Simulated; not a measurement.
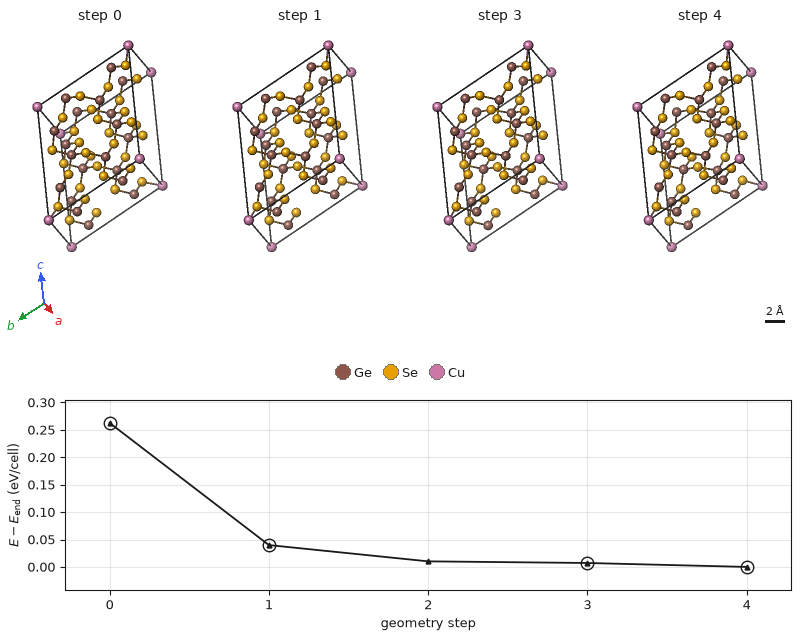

Frames of a relaxation of a defect cell of composition CuGe16Se32, marked on the history of the run. Style: ball-and-stick. Shown: the cell of the calculation, from a free direction.

Case: Cu interstitial, charge +0, atoms relaxed at the host's cell.

These are results of an electronic-structure code, DFT PBE, scalar-relativistic, plane waves, PAW, not measurements. Settings: plane-wave cutoff 420 eV; k-point mesh 2 × 2 × 2; occupations gaussian; smearing width 0.01 eV; collinear spin; atoms relaxed in a fixed cell; force threshold 0.025 eV/Å; at most 45 steps.

> Describe the path.

The run was cut off at its time limit before it had confirmed the relaxation, so the last structure need not be the relaxed one. The largest moves, 0.18 Å, are those of Se atoms. Largest moves by element: Se 0.18 Å, Ge 0.15 Å. Cu stays in place. The cell stays as it was. Some distances before and after: Ge–Se 2.401 → 2.495 Å, Cu–Se 2.523 → 2.479 Å, Ge–Se 2.401 → 2.443 Å, Ge–Se 2.401 → 2.421 Å. Among the angles between lasting bonds that change: Se–Cu–Se 122.9° → 115.6°, Ge–Se–Cu 121.2° → 115.3°, Se–Cu–Se 103.2° → 106.5°. Over 4 geometry steps the energy falls by 0.263 eV per cell of the calculation. Largest force component: 0.69 eV/Å at the start, 0.031 eV/Å at the end. The program noted that the starting moments weren't kept. Cost: 24 min on 4 threads of Arm Neoverse V1 (shared host), peak memory 8 GiB. From step 0 to 1: Se atoms move most (0.11 Å), energy −0.223 eV per cell of the calculation. From step 1 to 3: Se atoms move most (0.10 Å), energy −32.7 meV per cell of the calculation. From step 3 to 4: Se atoms move most (0.05 Å), energy −7.2 meV per cell of the calculation.
